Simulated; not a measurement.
Consider SrNbO₃.

Input file:

```
crystal:
  lattice:
    - [4.0180816341, 0.0, 0.0]
    - [0.0, 4.0180816341, 0.0]
    - [0.0, 0.0, 4.0180816341]
  atoms:
    - { symbol: Sr, position: [0.5, 0.5, 0.5] }
    - { symbol: Nb, position: [0.0, 0.0, 0.0] }
    - { symbol: O, position: [0.0, 0.5, 0.0] }
    - { symbol: O, position: [0.0, 0.0, 0.5] }
    - { symbol: O, position: [0.5, 0.0, 0.0] }
basis:
  ecutwfc: 420
kpoints:
  mp_grid: { grid: [10, 10, 10] }
  band_path:
    path:
      - [[0.0, 0.0, 0.0], [0.0, 0.5, 0.0], [0.5, 0.5, 0.0], [0.0, 0.0, 0.0], [0.5, 0.5, 0.5], [0.0, 0.5, 0.0]]
      - [[0.5, 0.5, 0.5], [0.5, 0.5, 0.0]]
    npoints: 14
hamiltonian:
  xc: pbesol
scf:
  occupations: { method: gaussian, width: 0.1 }
  n_extra_bands: 12
output:
  forces: true
  stress: true
  eigenvalues: true
  populations: true
  dos: { projected: true, de: 0.02, nscf_kmesh: { grid: [15, 15, 15] } }
  bader: true
  write_density: true
  write_potential: true
  elf: true
  volumetric_format: npy
```

Command:

```sh
dft run input.yaml --threads 2 --pin off --max-ram 5120MiB --backend cpu --events-out ev --progress --plain --runs-dir out
```

Below, planes, directions and counts refer to the conventional cell (a = 4.02 Å, b = 4.02 Å, c = 4.02 Å, α = 90.00°, β = 90.00°, γ = 90.00°).

Space group Pm-3m; a structure from a database of computed crystals, not necessarily the ambient phase; computed without spin polarisation.

The calculation used DFT PBEsol, scalar-relativistic, plane waves, PAW.

Q: What can the converged valence pseudo-density and electron localisation function tell about the bonding?

A: Nb–O (2.01 Å): ρ is about 0.81 e/Å³ halfway; the ELF peaks at about 0.80 in the valence shell of O, 0.6 Å from its nucleus, and drops to about 0.20 between the two atoms: no shared electron pair shows on this line.
Sr–O (2.84 Å): the density is about 0.13 e/Å³ at the midpoint; the ELF is about 0.05 at the midpoint: no shared electron pair shows on this line.
Bader's partition of the density gives Sr +1.58, Nb +2.36 and O −1.31 e.

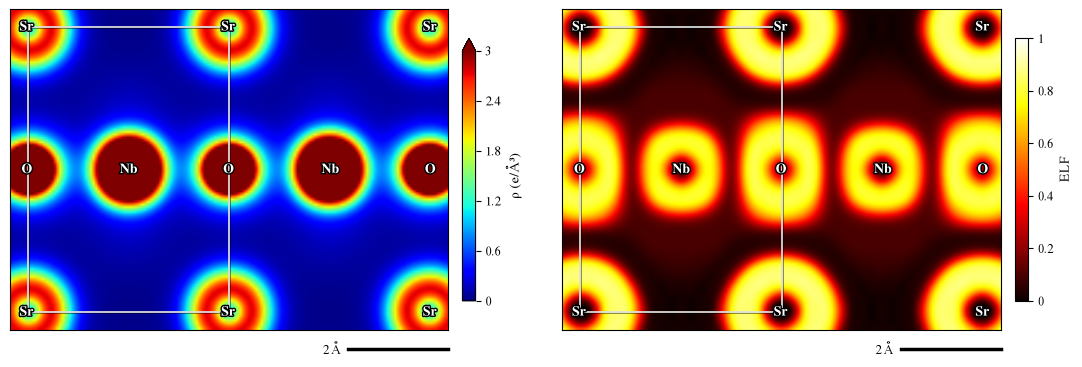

Computed valence pseudo-density and electron localisation function on the (101) plane of the conventional cell, in this order. 

The density is the valence pseudo-density of a PAW calculation; it isn't the true density close to the nuclei.

Cost: the PBEsol single point behind this (5 atoms in its input) took 62 s (wall time) on 2 threads of AMD EPYC (Zen 3), with a peak memory of 0.45 GiB. The host was shared, and the program was a development build.
